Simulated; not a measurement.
**AlP: a changed input and its effect**

System: AlP (P6₃/mmc, 4 atoms in the cell).
Method of run 1: DFT PBE, scalar-relativistic, plane waves, PAW, no spin polarisation.

The structure was made by swapping elements on the sites of another compound; it need not be a known phase. Text and figures count atoms from 1; the logs count them from 0 in places.

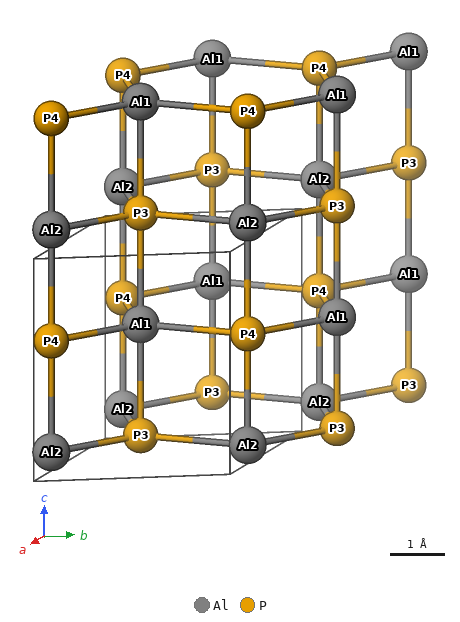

Fig. 1: The input geometry (ball-and-stick view of the cell of the calculation, repeated 2 × 2 × 2, seen slightly off an axis; atoms are numbered from 1 in the order of the input).

Input file, run 1:
```yaml
crystal:
  lattice:
    - [3.6870869892, 0.0, 0.0]
    - [-1.8435434946, 3.1931109986, 0.0]
    - [0.0, 0.0, 4.242365637]
  atoms:
    - { symbol: Al, position: [0.33333333, 0.66666667, 0.75] }
    - { symbol: Al, position: [0.66666667, 0.33333333, 0.25] }
    - { symbol: P, position: [0.33333333, 0.66666667, 0.25] }
    - { symbol: P, position: [0.66666667, 0.33333333, 0.75] }
basis:
  ecutwfc: 420
kpoints:
  mp_grid: { grid: [6, 6, 4] }
hamiltonian:
  xc: pbe
scf:
  occupations: { method: gaussian, width: 0.1 }
output:
  forces: true
  stress: true
  eigenvalues: true
```

Command:
```bash
dft run input.yaml --threads 1 --pin off --max-ram 1331MiB --backend cpu --events-out ev --progress --plain --runs-dir out
```

Hardware: 1 thread of an x86-64 CPU, shared host.

Output, shortened to warnings, some set-up lines, iterations and results (run 1):
```
Basis set: ecut = 420 eV, 975 PW (Γ), exchange–correlation on 50×50×60 points (8 copies of the dense FFT grid, shifted against one another)
Symmetry: 24 space group operations
k-points: 21 of 144
Initial density: superposition of atomic densities (neutral atoms: chi_scale 0, normalization atom), corrected by the library's trained network
[...]
SCF iter   1: F=—  HF=-2581.514172 eV  |F-HF|=—  |Δ(HF+E_count)|=         —  Δρ=6.98e-3  dr2=2.07e-2  ethr=1.77e-3  ⟨swp⟩=6.7  Hψ=1931  notcnv=0
SCF iter   2: F=—  HF=-2581.508103 eV  |F-HF|=—  |Δ(HF+E_count)|=   6.07e-3  Δρ=2.34e-3  dr2=1.43e-3  ethr=1.29e-4  ⟨swp⟩=2.3  Hψ=591  notcnv=0
SCF iter   3: F=—  HF=-2581.508113 eV  |F-HF|=—  |Δ(HF+E_count)|=   1.01e-5  Δρ=6.84e-4  dr2=1.03e-4  ethr=8.91e-6  ⟨swp⟩=2.1  Hψ=405  notcnv=0
SCF iter   4: F=—  HF=-2581.508153 eV  |F-HF|=—  |Δ(HF+E_count)|=   3.96e-5  Δρ=9.02e-5  dr2=2.02e-6  ethr=6.41e-7  ⟨swp⟩=1.9  Hψ=391  notcnv=0
SCF iter   5: F=—  HF=-2581.508390 eV  |F-HF|=—  |Δ(HF+E_count)|=   2.37e-4  Δρ=9.32e-6  dr2=2.41e-8  ethr=6.25e-10  ⟨swp⟩=4.6  Hψ=1447  notcnv=0
SCF iter   6: F=-2581.508390 eV  HF=-2581.508390 eV  |F-HF|=8.15e-10  |Δ(HF+E_count)|=   1.31e-8  Δρ=2.20e-6  dr2=1.92e-9  ethr=1.51e-10  ⟨swp⟩=2.2  Hψ=919  notcnv=0
SCF 1 converged in 6 iterations: F = -2581.508390 eV  dr2 = 1.92e-9
SCF converged after 6 iterations
Free energy (F): -2581.508390 eV
Harris-Foulkes:  -2581.508390 eV  (|F-HF|=8.15e-10)
Internal energy: -2581.500913 eV  (E = F + TS)
E sigma→0 (E₀):  -2581.504652 eV
Entropy (-TS):   -0.007476 eV (-1.869 meV/atom)
Fermi energy:    11.393396 eV
--- Per-component energies (eV) ---
  E_band       = 82.423455
  E_kinetic    = 226.989119
  E_local      = -95.494462  (includes V_loc(G=0)·N_el)
  E_nonlocal   = 99.120270
  E_hartree    = 38.031572
  E_xc         = -217.465337
  E_vxc        = -198.725496  (∫ρ·V_xc dr)
  E_paw        = -2077.321430  (= ΣΔE_a)
  E_vpaw       = -25.529052  (= ΣTr[D̂ρ^β])
  E_aug_tail   = 0.000000  (compensation charges beyond the density's cutoff)
  E_ewald      = -555.360646
  E_smearing   = -0.007476  (= −TS)
  E_closure    = 0.000000  (closes the sum)
  Σ components = -2581.508390   (vs F -2581.508390, Δ=0.00e0)
--- Forces (eV/Å), atoms counted from 1 ---
  atom   1  Al    -0.00000000    -0.00000000     0.00000000
  atom   2  Al     0.00000000     0.00000000     0.00000000
  atom   3  P     -0.00000000     0.00000000     0.00000000
  atom   4  P      0.00000000    -0.00000000     0.00000000
  max |Σ_I F_I| component: 0.00e0 eV/Å
--- Stress (GPa, compression-positive) ---
       74.995378       0.000000       0.000000
        0.000000      74.995378       0.000000
        0.000000       0.000000     130.799365
  P = ⅓ Tr σ = 93.5967 GPa (935.967 kbar)
```

For run 2 the input was changed thus:
```diff
-  mp_grid: { grid: [6, 6, 4] }
+  mp_grid: { grid: [15, 15, 10] }
+  populations: true
```

Predict how the results change.

The free energy of run 2 is 1.9 meV per atom lower, which measures how much it depends on this numerical setting. The pressure goes from 93.60 to 93.17 GPa. The number of SCF iterations is the same. The irreducible k-points go from 21 to 162.

Output, shortened to warnings, some set-up lines, iterations and results (run 2):
```
Basis set: ecut = 420 eV, 975 PW (Γ), exchange–correlation on 50×50×60 points (8 copies of the dense FFT grid, shifted against one another)
Symmetry: 24 space group operations
k-points: 162 of 2250
Initial density: superposition of atomic densities (neutral atoms: chi_scale 0, normalization atom), corrected by the library's trained network
[...]
SCF iter   1: F=—  HF=-2581.519688 eV  |F-HF|=—  |Δ(HF+E_count)|=         —  Δρ=6.44e-3  dr2=1.60e-2  ethr=1.77e-3  ⟨swp⟩=6.9  Hψ=15374  notcnv=0
SCF iter   2: F=—  HF=-2581.516405 eV  |F-HF|=—  |Δ(HF+E_count)|=   3.28e-3  Δρ=3.39e-3  dr2=4.22e-3  ethr=9.99e-5  ⟨swp⟩=1.5  Hψ=3656  notcnv=0
SCF iter   3: F=—  HF=-2581.515591 eV  |F-HF|=—  |Δ(HF+E_count)|=   8.14e-4  Δρ=3.22e-4  dr2=5.08e-5  ethr=2.64e-5  ⟨swp⟩=2.5  Hψ=3294  notcnv=0
SCF iter   4: F=—  HF=-2581.515811 eV  |F-HF|=—  |Δ(HF+E_count)|=   2.19e-4  Δρ=5.44e-5  dr2=6.91e-7  ethr=3.18e-7  ⟨swp⟩=2.8  Hψ=3293  notcnv=0
SCF iter   5: F=-2581.515810 eV  HF=-2581.515810 eV  |F-HF|=8.52e-9  |Δ(HF+E_count)|=   3.34e-7  Δρ=9.44e-6  dr2=2.95e-8  ethr=4.32e-9  ⟨swp⟩=2.1  Hψ=3191  notcnv=0
SCF iter   6: F=-2581.515810 eV  HF=-2581.515810 eV  |F-HF|=2.66e-10  |Δ(HF+E_count)|=   4.29e-9  Δρ=1.05e-6  dr2=2.89e-10  ethr=1.84e-10  ⟨swp⟩=2.6  Hψ=8468  notcnv=0
SCF 1 converged in 6 iterations: F = -2581.515810 eV  dr2 = 2.89e-10
SCF converged after 6 iterations
Free energy (F): -2581.515810 eV
Harris-Foulkes:  -2581.515810 eV  (|F-HF|=2.66e-10)
Internal energy: -2581.512658 eV  (E = F + TS)
E sigma→0 (E₀):  -2581.514234 eV
Entropy (-TS):   -0.003152 eV (-0.788 meV/atom)
Fermi energy:    11.608859 eV
--- Per-component energies (eV) ---
  E_band       = 82.265814
  E_kinetic    = 226.774304
  E_local      = -95.159860  (includes V_loc(G=0)·N_el)
  E_nonlocal   = 99.071322
  E_hartree    = 37.875587
  E_xc         = -217.400974
  E_vxc        = -198.643866  (∫ρ·V_xc dr)
  E_paw        = -2077.312391  (= ΣΔE_a)
  E_vpaw       = -25.527262  (= ΣTr[D̂ρ^β])
  E_aug_tail   = 0.000000  (compensation charges beyond the density's cutoff)
  E_ewald      = -555.360646
  E_smearing   = -0.003152  (= −TS)
  E_closure    = 0.000000  (closes the sum)
  Σ components = -2581.515810   (vs F -2581.515810, Δ=0.00e0)
--- Forces (eV/Å), atoms counted from 1 ---
  atom   1  Al     0.00000000    -0.00000000     0.00000000
  atom   2  Al     0.00000000     0.00000000     0.00000000
  atom   3  P      0.00000000     0.00000000     0.00000000
  atom   4  P     -0.00000000    -0.00000000     0.00000000
  max |Σ_I F_I| component: 0.00e0 eV/Å
--- Stress (GPa, compression-positive) ---
       75.152687       0.000000       0.000000
       -0.000000      75.152687       0.000000
        0.000000       0.000000     129.194521
  P = ⅓ Tr σ = 93.1666 GPa (931.666 kbar)
--- Löwdin populations: 4 sites ---
  site symbol       q [e]
     0     Al      2.4336
     1     Al      2.4336
     2      P      5.4235
     3      P      5.4235
  spilling = 0.017868 (of n_electrons = 16.000000)
```

The two runs side by side:

```csv
quantity,run 1,run 2
outcome,converged,converged
free energy per atom (eV),−645.3771,−645.3790
"energy per atom, smearing taken to zero (eV)",−645.3762,−645.3786
gap on the mesh (eV),0.00,0.00
pressure (GPa),93.60,93.17
largest force (eV/Å),0.000,0.000
SCF iterations,6,6
irreducible k-points,21,162
plane waves at Γ,975,975
wall time (shared host),0.74 s,3.9 s
```

For run 1: The cell is under a pressure of 94 GPa at this level, so it is not at its volume of zero pressure. For run 2: The cell is under a pressure of 93 GPa at this level, so it is not at its volume of zero pressure.
